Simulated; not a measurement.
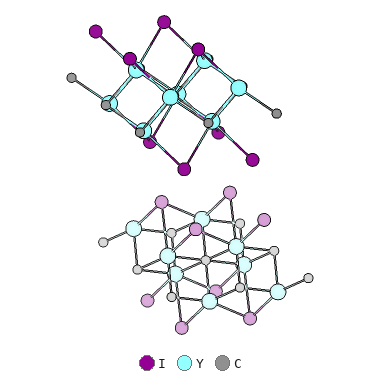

The system is a bilayer of two Y₂CI₂ sheets, the upper one turned by 180 degrees about the normal (10 atoms in the cell); the picture shows the structure at the first grid point; the lower layer is drawn fainter. The upper layer of a bilayer is slid over the lower one; relaxed at each slide: nothing; the origin of the map has I6 above I5; the distance between the facing planes is held at 3.98 Å. Places are given modulo a cell vector. The map is drawn in real space over the plane of the slide. The grid has 6 × 6 points; 7 points were computed and 29 follow by symmetry. Energies are in mJ/m², from the lowest grid point. At a held distance the lowest stacking need not be the one that binds best once the distance relaxes. Level of theory: DFT PBE+D3(BJ), scalar-relativistic, plane waves, PAW. Settings: cutoff 420 eV, k-mesh 9×9×1, gaussian smearing 0.05 eV, no spin polarisation.

Its coordinates:

```xyz
10
Lattice="3.8328 0.0000 0.0000 -1.9164 3.3193 0.0000 0.0000 0.0000 31.3601" Properties=species:S:1:pos:R:3 pbc="T T T"
I     0.0000    2.2129    4.5000
Y     1.9164    1.1064    6.6588
C     0.0000    0.0000    7.9650
Y     0.0000    2.2129    9.2713
I     1.9164    1.1064   11.4301
I     1.9164    1.1064   15.4101
Y     0.0000    2.2129   17.5688
C     1.9164    3.3193   18.8751
Y     1.9164    1.1064   20.1813
I     0.0000    2.2129   22.3401
```

Range: slide of the upper layer along the first cell vector from 0.000 to 0.833; slide of the upper layer along the second cell vector from 0.000 to 0.833.

> What landscape does the calculation give?

The lowest grid point is at (2/6, 4/6) of the cell vectors; the map holds 2 wells of about this depth. The highest grid point, (0/6, 0/6) of the cell vectors, lies 39.9 mJ/m² above the lowest. On the interpolated surface the easiest way out of the lowest well to a well of about the same depth near (4/6, 2/6) of the cell vectors passes a barrier of about 4 mJ/m². Facing atoms of the upper layer at the lowest point: I above C of a deeper plane, the Y behind them above I; at the highest: I above I, the Y behind them above Y.

```csv
"second ↓, first →",0/6,1/6,2/6,3/6,4/6,5/6
5/6,30.8,17.2,4.1,4.1,17.2,30.8
4/6,12.8,4.1,0.0,4.1,12.8,17.2
3/6,4.0,4.1,4.1,4.0,4.1,4.1
2/6,12.8,17.2,12.8,4.1,0.0,4.1
1/6,30.8,30.8,17.2,4.1,4.1,17.2
0/6,39.9,30.8,12.8,4.0,12.8,30.8
```

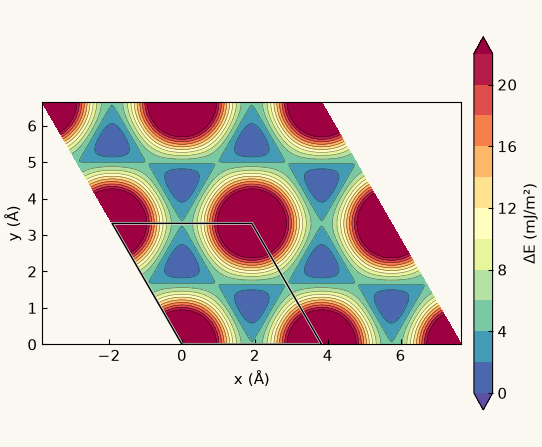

The picture shows filled contours, the outline of one cell of the 2 × 2 shown, one colour for all values above the top of the scale. Between grid points the surface is interpolated.

The whole map (7 points run) took 11 min on 1 thread of Arm Neoverse V2, on a shared host.
